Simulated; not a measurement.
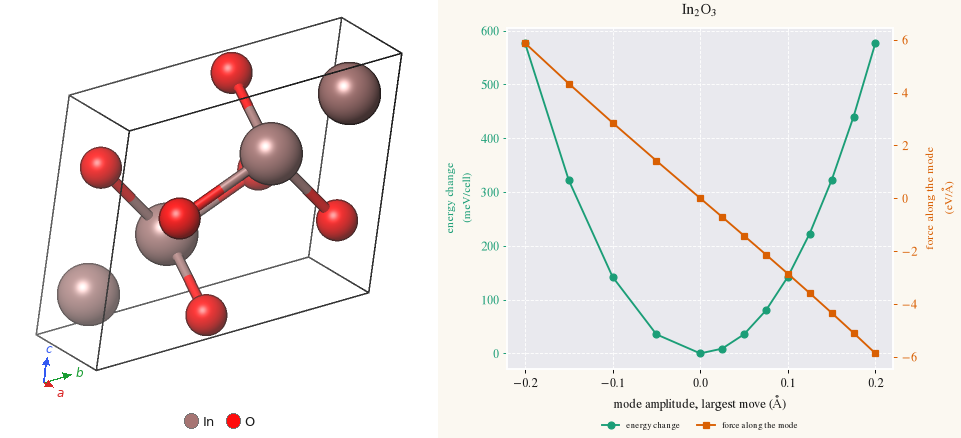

Plotted: energy change and force along the mode against mode amplitude for In₂O₃, space group R-3c (No. 167). The cell is drawn beside the plot.

Structure:
```xyz
10
Lattice="2.7539 1.5900 4.8534 -2.7539 1.5900 4.8534 0.0000 -3.1800 4.8534" Properties=species:S:1:pos:R:3 pbc="T T T"
In    0.0000    0.0000    5.1990
In    0.0000    0.0000    2.0811
In    0.0000    0.0000    9.3612
In    0.0000    0.0000   12.4792
O    -1.1204    1.5900    8.4935
O    -0.8167   -1.7653    8.4935
O     1.9372    0.1753    8.4935
O     1.1204   -1.5900    6.0668
O     0.8167    1.7653    6.0668
O    -1.9372   -0.1753    6.0668
```

Displacement pattern for amplitude 1 (x, y, z for each atom, in the order of the cell):
```json
{"atom": "In1", "x": "0.00", "y": "0.00", "z": "-0.19"}
{"atom": "In2", "x": "0.00", "y": "0.00", "z": "-0.19"}
{"atom": "In3", "x": "0.00", "y": "0.00", "z": "-0.19"}
{"atom": "In4", "x": "0.00", "y": "0.00", "z": "-0.19"}
{"atom": "O5", "x": "0.00", "y": "0.43", "z": "0.90"}
{"atom": "O6", "x": "-0.37", "y": "-0.21", "z": "0.90"}
{"atom": "O7", "x": "0.37", "y": "-0.21", "z": "0.90"}
{"atom": "O8", "x": "0.00", "y": "0.43", "z": "0.90"}
{"atom": "O9", "x": "-0.37", "y": "-0.21", "z": "0.90"}
{"atom": "O10", "x": "0.37", "y": "-0.21", "z": "0.90"}
```

How it was computed, with an electronic-structure code: a normal mode of the cell frozen into a crystal at growing amplitude, by plane-wave density functional theory with PAW datasets, free energies less that of the undisturbed cell; scalar-relativistic. Level: r2SCAN, no spin polarisation.

| setting | value |
| --- | --- |
| wave cutoff | 500 eV |
| k mesh | 6×6×6 |
| occupations | Gaussian |
| smearing width | 0.05 eV |
| k shift | (0, 0, 0) (mesh steps) |
| start | relaxed |

The points at mode amplitude −0.15, −0.05, 0.1 and 0.2 follow from computed ones by symmetry.

Is the given structure stable along this path?

Yes: the energy rises on both sides of the starting structure, which is therefore a minimum along this path.

How does the force along the mode vary with mode amplitude?

It falls from 5.9 eV/Å at mode amplitude −0.200 Å to −5.9 eV/Å at 0.200 Å, and changes sign near 0.000 Å.

What does the calculation give for the harmonic force constant k (E = k x²/2 near the start)?

28.3 eV/Å².

What does the calculation give for the phonon wavenumber?

262 cm⁻¹.

Time and hardware: 9 of the runs behind this (r2SCAN single point; inputs of 10 atoms) took 9.5 to 12 s of wall time each (median 9.8 s), on 2 threads of Intel Xeon 6975P-C (Granite Rapids) or Intel Xeon Platinum 8488C (Sapphire Rapids). Launch command: `dft run input.yaml --threads 2 --pin off --max-ram 5120MiB --backend cpu --events-out ev --progress --plain --runs-dir out`. The hosts were shared, and the program was a development build.
